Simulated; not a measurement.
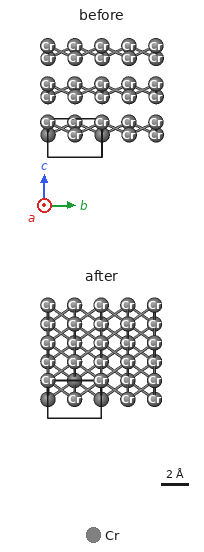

The structure of crystalline Cr (set up in P-1) before (top) and after (bottom) a relaxation, at one scale.

A ball-and-stick model of the conventional cell (2 times the calculation's cell), repeated 1 × 2 × 3 with one cell outlined, seen along the a axis. Lengths and directions refer to the drawn axes.

The run lets cell and atoms move, from this start: a zone-boundary wave of random shape, sigma 0.1 A.

The calculation used Kohn-Sham DFT of a periodic cell, PBE, built-in PAW.

Input
```yaml
crystal:
  lattice:
    - [0.0, -2.8839, 0.0]
    - [-2.8839, 0.0, 0.0]
    - [0.0, 0.0, -2.8839]
  atoms:
    - { symbol: Cr, position: [0.49304172, 0.58461126, 0.51241358], spin: 3.0 }
    - { symbol: Cr, position: [0.00695828, 0.91538874, 0.98758642], spin: 3.0 }
hamiltonian:
  xc: pbe
  pseudopotentials: { kind: paw }
magnetization:
  spin_polarized: true
kpoints:
  mp_grid: { grid: [7, 7, 7] }
scf:
  occupations: { method: fermi_dirac, width: 0.05 }
output:
  forces: true
  stress: true
  eigenvalues: true
relax:
  f_tol: 0.01
  max_steps: 40
  cell: { stress_tol: 0.05, p_target: 2.0 }
```

Run as
```bash
dft run input.yaml --threads 2 --pin off --max-ram 5632MiB --backend cpu --events-out ev --progress --plain --runs-dir out
```

Q: Summarise the run.

A: The largest moves relative to the cell, 0.24 Å, are those of Cr atoms. The drawn cell changes as follows: a = b 4.078 → 4.019 Å (−1.4 %), c 2.884 → 2.842 Å (−1.4 %); the volume changes by −4.3 %. Among the contacts that change: Cr–Cr 2.866 → 2.461 Å, Cr–Cr 2.825 → 2.461 Å, Cr–Cr 2.793 → 2.461 Å, Cr–Cr 2.751 → 2.461 Å. Among the angles between lasting bonds that change: Cr–Cr–Cr 129.8° → 109.5°, Cr–Cr–Cr 81.6° → 70.5°, Cr–Cr–Cr 80.7° → 70.5°. The space group (tolerance 0.01 Å) goes from P-1 (No. 2) to Im-3m (No. 229). After 5 accepted moves (6 points after the start) the energy has fallen by 0.659 eV per cell of the calculation. With the target pressure of 2 GPa, the enthalpy E + pV changes by −0.672 eV per cell of the calculation. Largest force component: 2.5 eV/Å at the start, under 0.0001 eV/Å at the end. Pressure: 6.68 GPa at the start and 1.98 GPa at the end. The SCF was repeated once at an unchanged geometry on a basis and grid sized afresh for the cell, which shifted the energy by 0.5 meV per cell of the calculation at most. The program noted that the starting moments weren't kept.

Timing: the PBE cell relaxation behind this (2 atoms in its input) needed 64 s (wall time) on 2 threads of Intel Xeon at 2.7 GHz, with a peak memory of 0.46 GiB. The host was shared with other jobs. The program was a development build.
